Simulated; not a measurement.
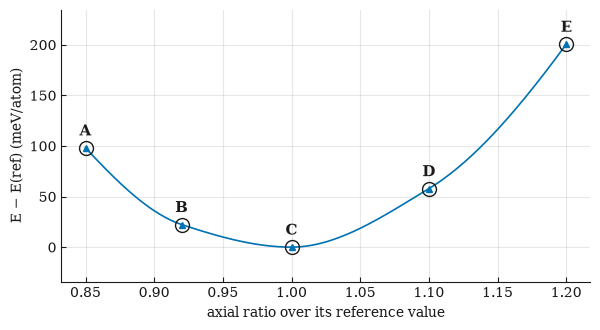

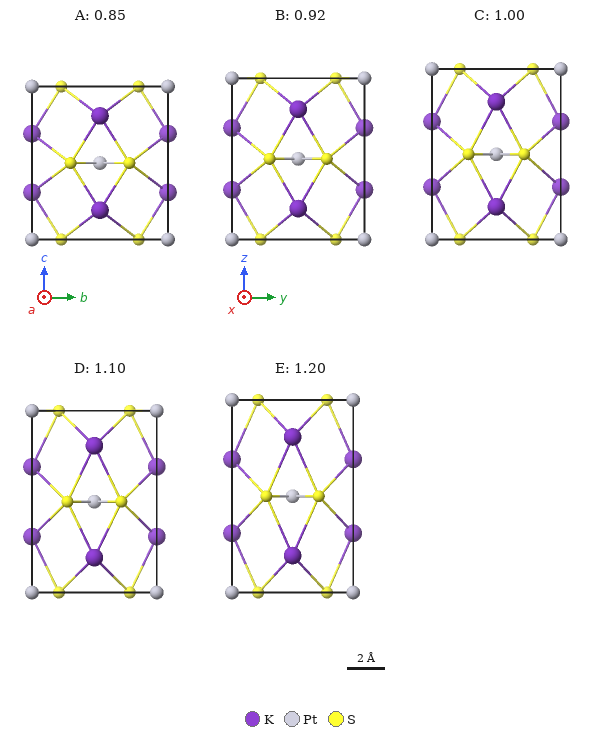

Energy scan for a crystal of K₂PtS₂ (Immm), in which the ratio of the cell's length along z to its lengths across, counted as 1 for the reference, is changed at fixed volume (a c/a path), with the atoms kept at their fractional coordinates. x, y and z are the Cartesian axes of the input. The lettered frames are marked on the plot. The picture is a ball-and-stick view of the conventional cell (2 times the calculation's cell), repeated 1 × 1 × 1 with one cell outlined, seen along the a axis. Lengths and directions refer to the drawn axes.

The calculation used DFT PBE, scalar-relativistic, plane waves, PAW. Set-up: plane-wave cutoff 420 eV; k-point mesh 10 × 10 × 10; occupations gaussian; smearing width 0.05 eV; no spin polarisation. Energies (free energies at the smearing named) are counted from the cell as listed in its source, which wasn't relaxed.

**Read off the main features of the energy profile.**

Of the computed points the lowest is at the relative ratio 1.00, 0.0 meV/atom. At the ends of the scan the energy is 98.1 meV/atom (0.85) and 200.5 meV/atom (1.20). The unrelaxed reference is under a pressure of 2.4 GPa. The distortion keeps the space group Immm. At the relative ratio 1.20 the cell of the drawing goes a 3.590 → 3.378 Å, b 7.080 → 6.663 Å, c 9.370 → 10.581 Å.

The computed points:

```csv
axial ratio over its reference value,E − E(ref) (meV/atom)
0.85,98.1
0.92,22.3
1.00,0.0
1.10,57.8
1.20,200.5
```

Timing: 5 of the runs behind this (PBE single point; inputs of 5 atoms) needed 18 to 24 s of wall time each (median 18 s), on one thread (processor not recorded). The program was a development build.
